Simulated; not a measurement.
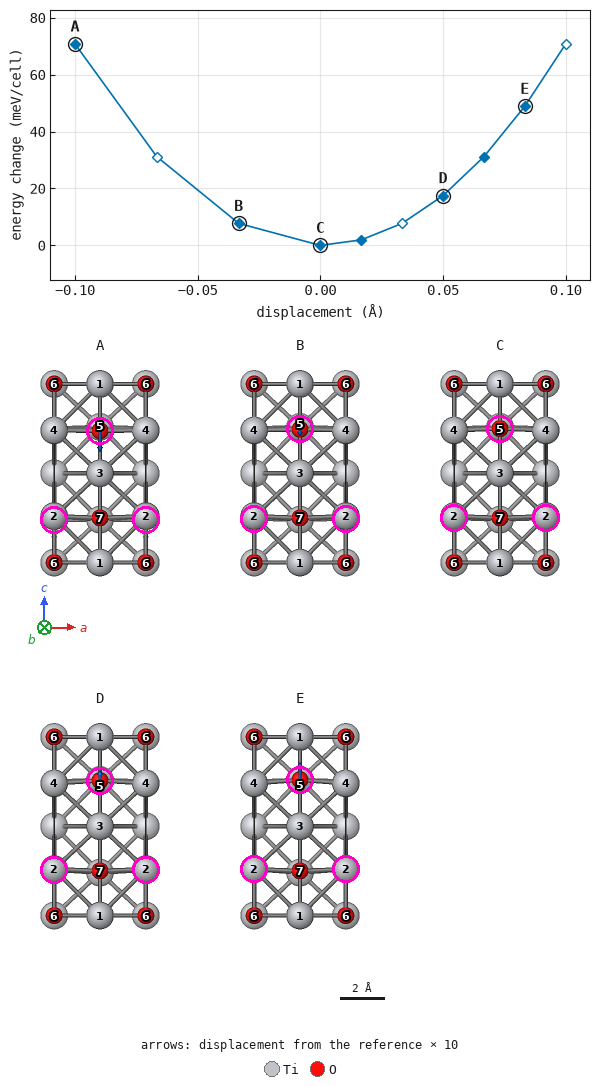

Solid Ti₄O₃ (I4/mmm): O5 (one in each cell of 7 atoms) is moved towards the nearest copy of atom 1 (Ti) at 2.052 Å, all else fixed. The lettered frames are marked on the plot. Hollow markers are points alike by symmetry, not computed again. Style: ball-and-stick. Shown: the conventional cell (2 times the calculation's cell), along the b axis. The ringed atoms are those of the scanned coordinate. Blue arrows: displacements from the reference. Lengths and directions refer to the drawn axes.

Method: DFT PBEsol, scalar-relativistic, plane waves, PAW. Set-up: plane-wave cutoff 420 eV; k-point mesh 14 × 14 × 14; occupations gaussian; smearing width 0.15 eV; no spin polarisation. Energies (free energies at the smearing named) are counted from the relaxed crystal.

**What does the scan show?**

Of the computed points the lowest is at the displacement 0.00 Å, 0.0 meV/cell. A fit over the points gives a curvature at zero of about 14 eV/Å². The well is symmetric. At the highest point the shortest interatomic distance is 1.95 Å, against 2.05 Å in the reference. The distortion takes the space group from I4/mmm to Imm2.

Cost: 7 of the runs behind this (PBEsol single point; inputs of 7 atoms) needed 9.9 to 29 s of wall time each (median 29 s), on 2 threads of Intel Xeon 6975P-C (Granite Rapids). Launch command: `dft run input.yaml --threads 2 --pin off --max-ram 5120MiB --backend cpu --events-out ev --progress --plain --runs-dir out`. The hosts were shared, and the program was a development build.
